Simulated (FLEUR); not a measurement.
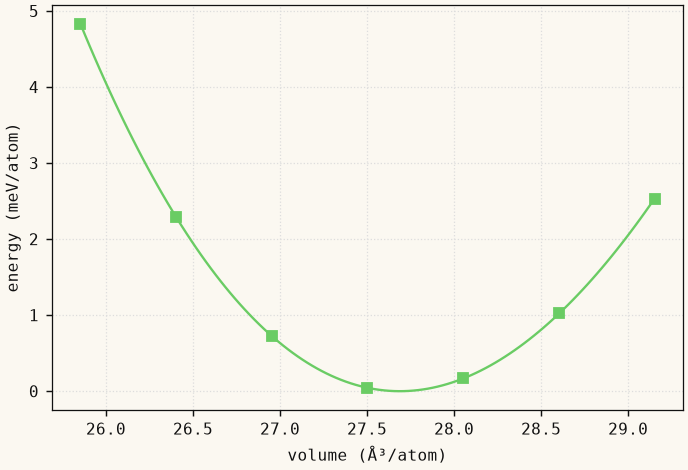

The picture above shows the energy against volume for RbH, space group Fm-3m (No. 225).

Cell as given: a = 4.269 Å, b = 4.269 Å, c = 4.269 Å, α = 60.00°, β = 60.00°, γ = 60.00°; 2 atoms.

How it was computed, with FLEUR MaX-R8.1 (later development tree): all-electron LAPW DFT, no spin polarisation; energies at scaled volumes of the given cell, shape and fractions fixed, counted from the fit's minimum, third-order Birch-Murnaghan fit. Level: PBE.

k mesh 8×8×8; occupations Fermi–Dirac; smearing width 0.05 eV; potentials all electron; program settings basis FLAPW, kmax 3.8 1/bohr.

### What equilibrium volume and bulk modulus follow from the curve?

A third-order Birch–Murnaghan fit gives V0 = 27.69 Å³/atom, B0 = 11.4 GPa and B′ = 3.9.
